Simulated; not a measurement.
A series of calculations on Cu

Part 1: A change

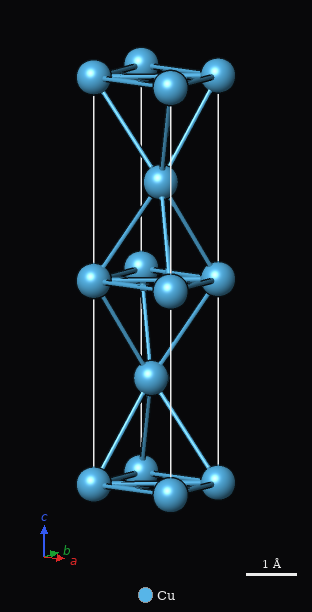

Reference structure: a symmetric starting cell of Cu. A ball-and-stick model of the cell of the calculation, seen slightly off an axis.

All numbers below come from an electronic-structure code, DFT PBE, scalar-relativistic, plane waves, PAW. (plane-wave cutoff 420 eV; k-point mesh 18 × 18 × 6; occupations gaussian; smearing width 0.1 eV; no spin polarisation)

Change: The cell is strained by +5.5 % along c and −3.5 % across it (volume −1.7 %), the atoms keeping their fractional coordinates. No relaxation follows. The starting cell wasn't computed here and needn't be at equilibrium, so the pressure needn't be due to the change alone.

### What is the effect?

The pressure is 11.4 GPa (not all of it need come from the change, since the unchanged cell can be under pressure at this level too). The principal stresses (compression positive) are −0.9 GPa along c and 17.6 GPa across it. All forces vanish by symmetry. Among the bonded contacts that change: Cu–Cu 2.530 → 2.442 to 2.596 Å. The space group stays P6_3/mmc (No. 194).

The changed structure in the same view:

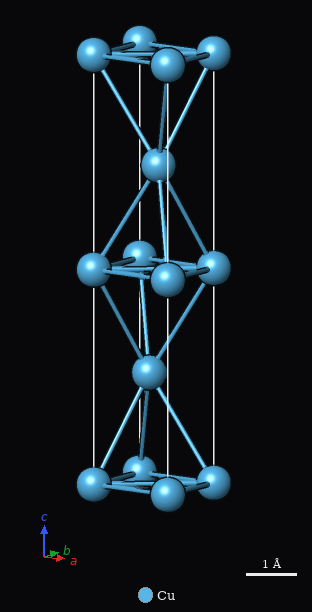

Part 2: A change

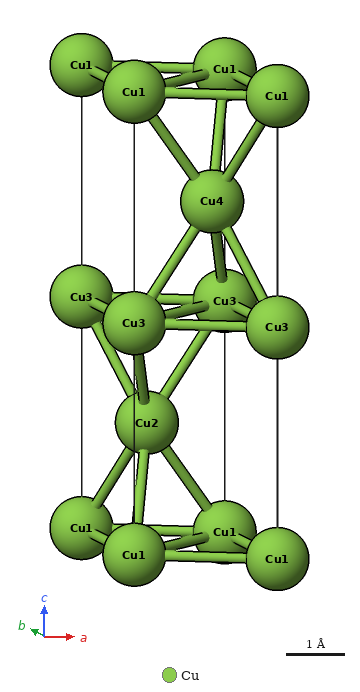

The starting point is a symmetric starting cell of Cu. The picture is a ball-and-stick view of the cell of the calculation, seen slightly off an axis.

Level of theory: DFT r2SCAN, scalar-relativistic, plane waves, PAW. Set-up: plane-wave cutoff 500 eV; k-point mesh 18 × 18 × 6; occupations gaussian; smearing width 0.1 eV; no spin polarisation.

The variant: All lengths are scaled by +1.1 % (volume +3.2 %), the atoms keeping their fractional coordinates. No relaxation follows. The starting cell wasn't computed here and needn't be at equilibrium, so the pressure needn't be due to the change alone.

The input:
```yaml
crystal:
  lattice:
    - [2.5576660483, 0.0, 0.0]
    - [-1.2788330242, 2.2150037722, 0.0]
    - [0.0, 0.0, 8.3496381743]
  atoms:
    - { symbol: Cu, position: [0.0, 0.0, 0.0] }
    - { symbol: Cu, position: [0.33333333, 0.66666667, 0.25] }
    - { symbol: Cu, position: [0.0, 0.0, 0.5] }
    - { symbol: Cu, position: [0.66666667, 0.33333333, 0.75] }
basis:
  ecutwfc: 500
kpoints:
  mp_grid: { grid: [18, 18, 6] }
hamiltonian:
  xc: r2scan
scf:
  occupations: { method: gaussian, width: 0.1 }
output:
  forces: true
  stress: true
  eigenvalues: true
```

Command:
```bash
dft run input.yaml --threads 1 --pin off --max-ram 1331MiB --backend cpu --events-out ev --progress --plain --runs-dir out
```

> Predict the response.

The pressure is −4.9 GPa (not all of it need come from the change, since the unchanged cell can be under pressure at this level too). All forces vanish by symmetry. Among the bonded contacts that change: Cu–Cu 2.530 → 2.557 Å. The space group stays P6_3/mmc (No. 194).

Part 3: Distortion

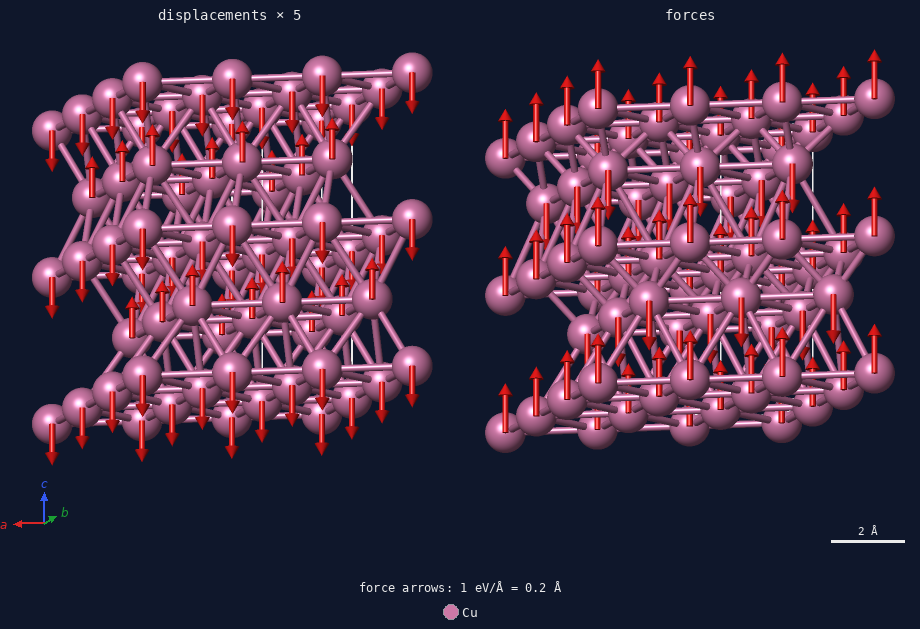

Left: a symmetric starting cell of Cu, with red arrows for the displacements applied to it (without the part that the change of the cell carries along). Right: the displaced structure with the computed forces. Besides, the cell is strained by −6.5 % along c and +2.5 % across it (volume −1.7 %). The picture is a ball-and-stick view of the cell of the calculation, repeated 3 × 3 × 1 with one cell outlined, seen from a free direction.

Method: DFT PBE, scalar-relativistic, plane waves, PAW. (plane-wave cutoff 420 eV; k-point mesh 18 × 18 × 6; occupations gaussian; smearing width 0.1 eV; no spin polarisation)

How do the forces relate to the distortion?

Answer. Atoms are displaced by 0.23 Å relative to the cell. No relaxation follows. The starting cell wasn't computed here and needn't be at equilibrium, so the pressure needn't be due to the change alone. The pressure is 44.1 GPa (not all of it need come from the change, since the unchanged cell can be under pressure at this level too). The principal stresses (compression positive) are 61.3 GPa along c and 35.5 GPa across it. The largest forces, 7 eV/Å, act on 4 Cu atoms of the calculation's cell. The forces point straight back along the displacements (cosine −1.00). Among the bonded contacts that change: Cu–Cu 2.530 → 2.095 to 2.829 Å. The space group (tolerance 0.01 Å) goes from P6_3/mmc (No. 194) to P6_3mc (No. 186).

Wall-clock times with 4 atoms in the input: PBE single point (2 runs), 31 to 39 s each; r2SCAN single point, 57 s. They ran on one thread (processor not recorded). This isn't a like-for-like benchmark. The program was a development build.
